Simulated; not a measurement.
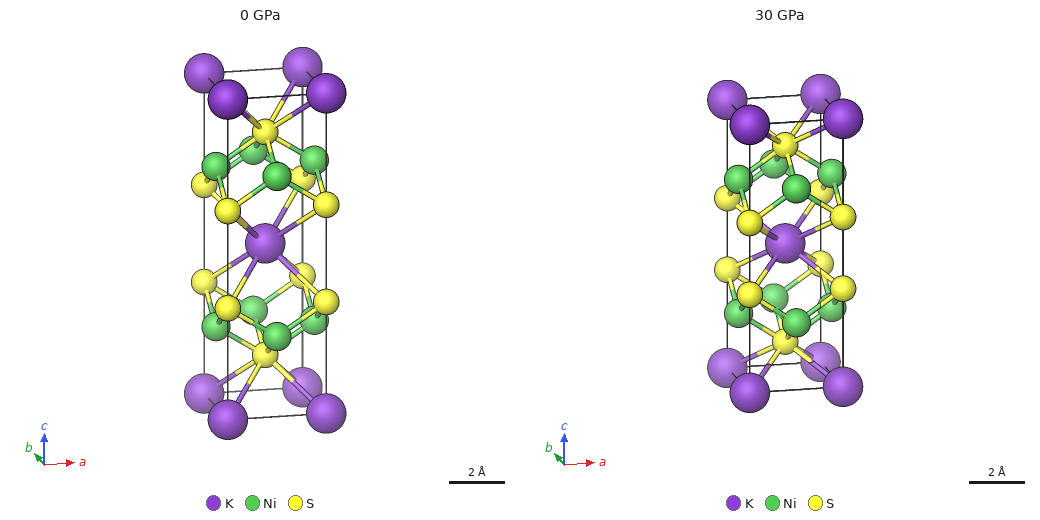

KNi₂S₂, ThCr₂Si₂ type, space group I4/mmm (No. 139), relaxed (cell and atoms) under a series of hydrostatic pressures; the conventional cell is drawn at the lowest and the highest, to one scale (sticks follow a distance rule). The start was a structure as deposited in the Crystallography Open Database.

Alike in all runs: unnamed code; functional PBEsol; potentials built-in PAW; cutoff 420 eV; k mesh 10 × 10 × 10 on the run's cell of 5 atoms; occupations fermi-dirac, width 0.05 eV; collinear spin, ferromagnetic start; no spin-orbit coupling.

| pressure (GPa) | volume (Å³/atom) | a (Å) | c (Å) |
| --- | --- | --- | --- |
| 0.0 | 17.176 | 3.740 | 12.283 |
| 2.0 | 16.561 | 3.711 | 12.027 |
| 5.0 | 15.833 | 3.678 | 11.705 |
| 10.0 | ? | ? | ? |
| 20.0 | 13.760 | 3.584 | 10.715 |
| 30.0 | 12.918 | 3.545 | 10.279 |

> What equation of state do the given rows imply, and what volume does it predict for the missing row?

The fit gives V0 = 17.16 Å³/atom, B0 = 52 GPa and B0′ = 4.9, which puts the volume at 10.0 GPa at 14.97 Å³/atom. The run gave volume 14.970 Å³/atom; a 3.638 Å; c 11.309 Å.

> Which axis yields most up to 30 GPa?

The c axis: a −5.2 %, c −16.3 %, against −24.8 % in volume.

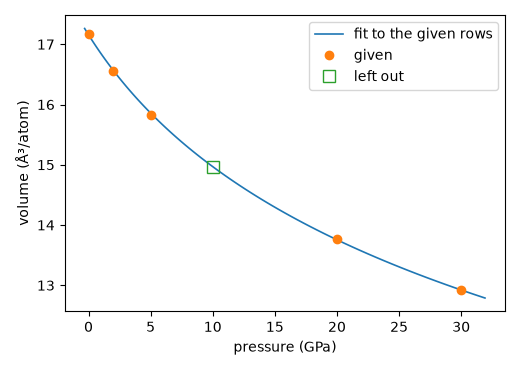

Volume against pressure, with the fit. The structure was kept in its own symmetry, so a change to another phase within this range wouldn't be seen.

Caveat: the plane-wave basis is chosen anew once the cell has moved, so the energies of steps on either side of that aren't comparable.

Run times: 5 of the runs behind this (PBEsol cell relaxation; inputs of 5 atoms) needed 3.9 to 6.5 min of wall time each (median 5.6 min), on 1 to 2 threads of Arm Neoverse V1 or Intel Xeon at 2.3 GHz. Launch command of the longest: `dft run input.yaml --threads 1 --pin off --max-ram 3584MiB --backend cpu --events-out ev --progress --plain --runs-dir out`. The hosts were shared with other jobs. The program was a development build.
